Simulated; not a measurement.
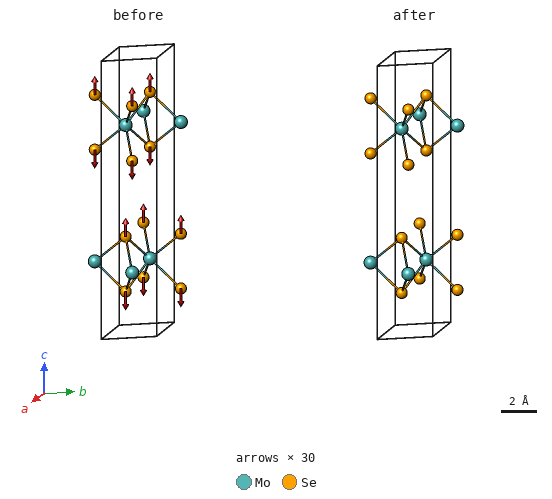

The structure of crystalline MoSe₂ (built on the MoSe2-type type) before (left) and after (right) a relaxation, at one scale. The red arrows give the displacements (the part carried along by the change of the cell is left out), 30 times their true length.

Style: ball-and-stick. Shown: the cell of the calculation, slightly off an axis.

Case: volume × 0.980.

The calculation used DFT PBE, spin-orbit coupling, plane waves, PAW. Set-up: plane-wave cutoff 420 eV; k-point mesh 8 × 8 × 2; occupations gaussian; smearing width 0.05 eV; spin-orbit; cell relaxed at fixed volume; force threshold 0.01 eV/Å; at most 40 steps.

**What changed between the two?**

The largest moves relative to the cell, 0.039 Å, are those of Se atoms. Mo stays in place. The drawn cell changes at constant volume: a = b 3.293 → 3.321 Å (+0.9 %), c 16.847 → 16.558 Å (−1.7 %). Among the contacts that change: Mo–Se 2.523 → 2.542 Å. The space group stays P6_3/mmc (No. 194). The energy falls by 4.3 meV per atom in 3 accepted moves (4 points after the start). Largest force component: 0.33 eV/Å at the start, 0.0018 eV/Å at the end. The pressure goes from 2.18 to −0.04 GPa. The SCF was repeated once at an unchanged geometry on a basis and grid sized afresh for the cell, which shifted the energy by less than 0.05 meV per atom at most. The program noted that the starting moments weren't kept. Cost: 3.6 min on 4 threads of Arm Neoverse V1 (shared host), peak memory 1.9 GiB.

Limits of the set-up: layers or molecules are held without a dispersion correction, so their spacing is unreliable.
